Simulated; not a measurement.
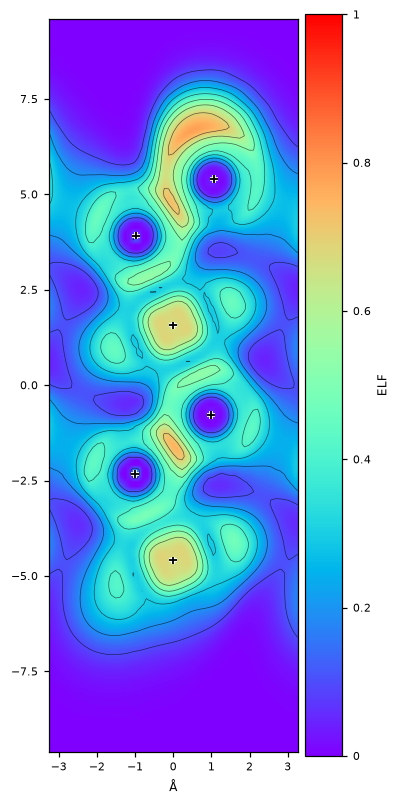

The ELF on a plane through atoms (crosses mark nuclei in the plane).

Theory: DFT PBE, spin-orbit coupling, plane waves, PAW.

Candidates:
A. Mg₃Au, a = 4.64 Å, b = 4.64 Å, c = 9.48 Å, α = 90.00°, β = 90.00°, γ = 120.00°. Space group P6₃/mmc.
B. Ge₂Pt (slab), a = 3.00 Å, b = 5.82 Å, c = 26.01 Å, α = 90.00°, β = 90.00°, γ = 90.00°. 

Which system is this?

Answer. Candidate B: Ge₂Pt on the (100) plane of the calculation cell, a cut from vacuum to vacuum, which holds Pt and Ge. Ge–Pt (2.48 Å): the ELF is about 0.45 at the midpoint. Ge–Ge (2.54 Å): the ELF peaks at about 0.75 between the atoms.

Run times: of two timed runs behind this (PBE single point with spin-orbit coupling), the shorter took 70 s of wall time and the longer 25 min, on 4 threads of Arm Neoverse V1 or Arm Neoverse V2. Shared hosts; development build.
